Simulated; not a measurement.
**Energy of C along a strain of the cell**

System: C (I4₁/amd, 2 atoms in the cell).
Method: DFT r2SCAN, scalar-relativistic, plane waves, PAW, no spin polarisation.

The 5 runs differ only in the geometry, by a strain of the cell at fixed fractional positions. Against run 3, the strain is εxx = η and εyy = η. The structure derives from an entry of the Crystallography Open Database.

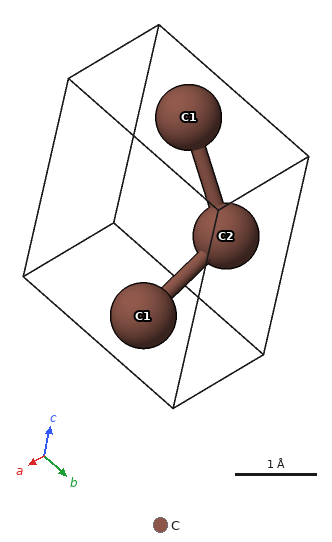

Figure 1. The structure of run 3 (ball-and-stick view of the reduced cell, seen slightly off an axis; atoms are numbered from 1 in the order of the input).

### Input of run 3
```yaml
crystal:
  lattice:
    - [0.0, 1.7834, 1.836902]
    - [1.7834, 0.0, 1.836902]
    - [1.7834, 1.7834, 0.0]
  atoms:
    - { symbol: C, position: [0.5, 0.5, 0.5] }
    - { symbol: C, position: [0.75, 0.75, 0.75] }
basis:
  ecutwfc: 500
kpoints:
  mp_grid: { grid: [12, 12, 12] }
hamiltonian:
  xc: r2scan
scf:
  occupations: { method: gaussian, width: 0.05 }
output:
  forces: true
  stress: true
  eigenvalues: true
```

Lattice vectors (Å) and fractional positions of run 3:
```
   0.000000    1.783400    1.836902
   1.783400    0.000000    1.836902
   1.783400    1.783400    0.000000
C   0.500000  0.500000  0.500000
C   0.750000  0.750000  0.750000
```

Run 4 differs from it as follows:
```diff
-    - [0.0, 1.7834, 1.836902]
-    - [1.7834, 0.0, 1.836902]
-    - [1.7834, 1.7834, 0.0]
+    - [0.0, 1.810151, 1.836902]
+    - [1.810151, 0.0, 1.836902]
+    - [1.810151, 1.810151, 0.0]
```

### Results, with one run withheld

```tsv
run	strain parameter η (%)	free energy per atom, from the lowest run given (meV)	pressure (GPa)	gap on the mesh (eV)
1	−3.0000	29.29	12.36	3.64
2	−1.5000	4.23	−2.06	3.78
3	0.0000	0.00	−14.76	3.92
4	1.5000	?	?	?
5	3.0000	46.83	−35.65	4.16
```

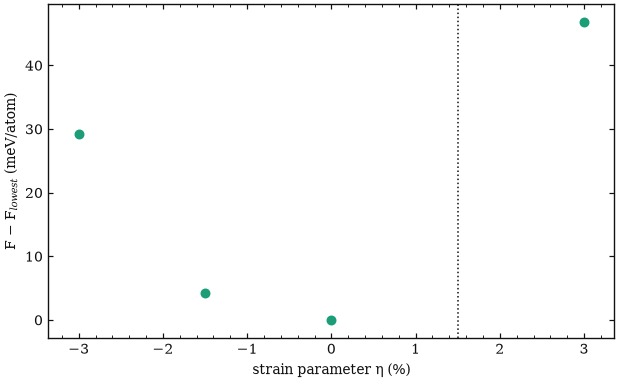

Figure 2. Free energy per atom of the runs given; the dotted line marks run 4.

Estimate the energy of run 4 from the others.

A quadratic polynomial in the coordinate, fitted to the 4 runs given, misses them by at most 0.52 meV per atom. With x = η + 0.3750, it reads F = −0.90554 − 0.23197 x + 4.2653 x² (meV per atom). At run 4 it gives 13.65 meV per atom, and the run itself gives 14.77. The fit has its minimum at η = −0.3478 %. The gap on the mesh goes, without turning, from 3.64 eV in run 1 to 4.16 eV in run 5; run 4 has 4.04 eV. These are gaps of this functional on this mesh, which can miss the band edges; they aren't the measured gap.

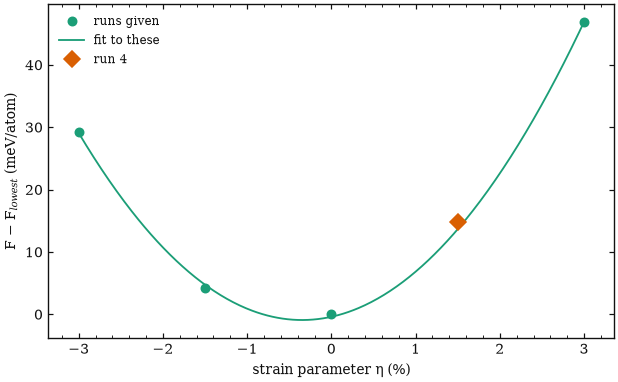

Figure 3. The fit and the withheld run.

### Output, shortened to warnings, some set-up lines, iterations and results (run 4)
```
Basis set: ecut = 500 eV, 315 PW (Γ), exchange–correlation on 80×80×80 points (64 copies of the dense FFT grid, shifted against one another)
Symmetry: 16 space group operations
k-points: 163 of 1728
Initial density: superposition of atomic densities (neutral atoms: chi_scale 0, normalization atom), corrected by the library's trained network
[...]
SCF iter   1: F=—  HF=-502.992537 eV  |F-HF|=—  |Δ(HF+E_count)|=         —  Δρ=9.09e-3  dr2=2.70e-3  dr2_τ=3.20e-1  ethr=1.77e-3  ⟨swp⟩=5.0  Hψ=8675  notcnv=0
SCF iter   2: F=—  HF=-503.042175 eV  |F-HF|=—  |Δ(HF+E_count)|=   4.96e-2  Δρ=5.56e-3  dr2=1.05e-3  dr2_τ=5.42e-5  ethr=3.38e-5  ⟨swp⟩=2.0  Hψ=3912  notcnv=0
SCF iter   3: F=—  HF=-503.042191 eV  |F-HF|=—  |Δ(HF+E_count)|=   1.59e-5  Δρ=1.69e-3  dr2=1.04e-4  dr2_τ=1.29e-5  ethr=1.31e-5  ⟨swp⟩=1.7  Hψ=1668  notcnv=0
SCF iter   4: F=—  HF=-503.042218 eV  |F-HF|=—  |Δ(HF+E_count)|=   2.72e-5  Δρ=4.22e-4  dr2=6.52e-6  dr2_τ=4.09e-7  ethr=1.30e-6  ⟨swp⟩=1.4  Hψ=1492  notcnv=0
SCF iter   5: F=—  HF=-503.042222 eV  |F-HF|=—  |Δ(HF+E_count)|=   3.62e-6  Δρ=1.10e-4  dr2=4.49e-7  dr2_τ=5.03e-8  ethr=8.14e-8  ⟨swp⟩=1.2  Hψ=1362  notcnv=0
SCF iter   6: F=-503.042222 eV  HF=-503.042222 eV  |F-HF|=2.04e-9  |Δ(HF+E_count)|=   2.63e-7  Δρ=7.92e-6  dr2=2.17e-9  dr2_τ=3.29e-10  ethr=1.25e-9  ⟨swp⟩=5.4  Hψ=6602  …
SCF 1 converged in 6 iterations: F = -503.042222 eV  dr2 = 2.17e-9
SCF converged after 6 iterations
Free energy (F): -503.042222 eV
Harris-Foulkes:  -503.042222 eV  (|F-HF|=2.04e-9)
Internal energy: -503.042222 eV  (E = F + TS)
E sigma→0 (E₀):  -503.042222 eV
Fermi energy:    14.336978 eV
--- Per-component energies (eV) ---
  E_band       = 24.818426
  E_kinetic    = 180.049960
  E_local      = -125.337187  (includes V_loc(G=0)·N_el)
  E_nonlocal   = 51.830651
  E_hartree    = 27.474936
  E_xc         = -94.772794
  E_vxc        = -130.900478  (∫ρ·V_xc dr)
  E_paw        = -201.086008  (= ΣΔE_a)
  E_vpaw       = -12.693913  (= ΣTr[D̂ρ^β])
  E_aug_tail   = 0.000009  (compensation charges beyond the density's cutoff)
  E_vtau       = 6.919553  (kinetic-family band-sum trace: ∫τ·v_τ [+ j·A + Jᵃ·Aᵃ] dr)
  E_ewald      = -341.152241
  E_core_change = -0.049547  (= ΣΔE_core)
  E_smearing   = -0.000000  (= −TS)
  E_closure    = -0.000000  (closes the sum)
  Σ components = -503.042222   (vs F -503.042222, Δ=0.00e0)
--- Forces (eV/Å), atoms counted from 1 ---
  atom   1  C      0.00000000    -0.00000000     0.00000000
  atom   2  C      0.00000000    -0.00000000     0.00000000
  max |Σ_I F_I| component: 2.08e-17 eV/Å
--- Stress (GPa, compression-positive) ---
      -21.337761       0.000000       0.000000
        0.000000     -21.337761      -0.000000
        0.000000       0.000000     -35.054483
  P = ⅓ Tr σ = -25.9100 GPa (-259.100 kbar)
```

Time and hardware: 5 timed runs behind this (r2SCAN single point; inputs of 2 atoms) took 1.3 to 2.6 s of wall time each (median 2.5 s), on one thread (processor not recorded). The program was a development build.
